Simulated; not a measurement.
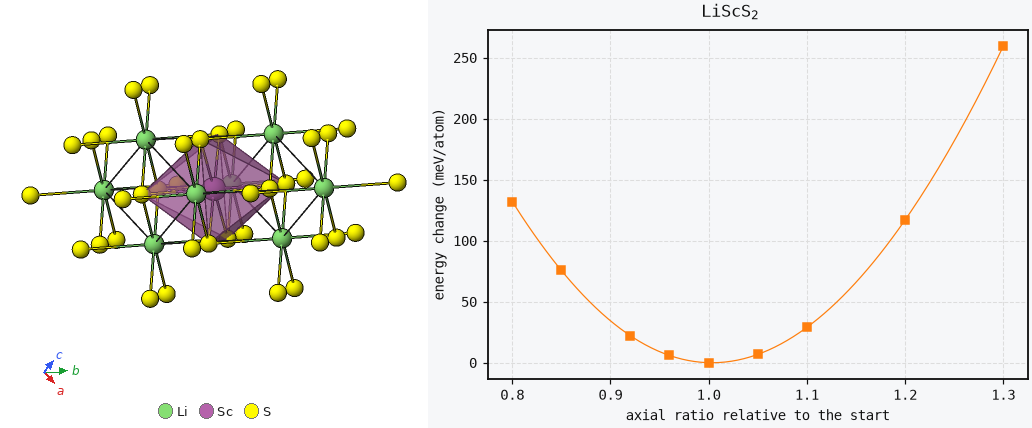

Figure. Energy change against relative axial ratio for LiScS₂, space group R-3m (No. 166). The cell is drawn beside the plot.

The energy change is 132 meV/atom at relative axial ratio 0.80 and 259 meV/atom at 1.30; the lowest computed point is at relative axial ratio 1.00 (0 meV/atom).

How it was computed, with an electronic-structure code: deformation of a crystal at fixed volume, lengths along the axis scaled against those across it, fractional coordinates fixed, by plane-wave density functional theory with PAW datasets, free energies less that of the undisturbed cell; scalar-relativistic. Level: PBE, no spin polarisation.

```csv
setting,value
wave cutoff,420 eV
k mesh,9×9×9
occupations,Gaussian
smearing width,0.05 eV
k shift,"(0, 0, 0) (mesh steps)"
start,as given
path,axial
axis direction,"(0, 0, 1) (Cartesian unit vector)"
```

Structure:
```yaml
crystal:
  lattice:
    - [1.84544, 1.06547, 6.04889]
    - [-1.84544, 1.06547, 6.04889]
    - [0.00000, -2.13093, 6.04889]
  atoms:
    - { symbol: Li, position: [0.00000, 0.00000, 0.00000] }
    - { symbol: Sc, position: [0.50000, 0.50000, 0.50000] }
    - { symbol: S, position: [0.75278, 0.75278, 0.75278] }
    - { symbol: S, position: [0.24722, 0.24722, 0.24722] }
```

Caveats: odd k mesh can miss points on the zone edge; reference crystal is not relaxed; the atomic fractions, and in a volume scan the shape, are frozen while scaling, which makes layered, chain and framework solids too stiff.

Timing: 9 of the runs behind this (PBE single point; inputs of 4 atoms) needed 4.2 to 7.2 s of wall time each (median 5.7 s), on one thread (processor not recorded). Launch command: `dft run input.yaml --threads 1 --pin off --max-ram 1228MiB --backend cpu --events-out ev --progress --plain --runs-dir out`. The program was a development build.
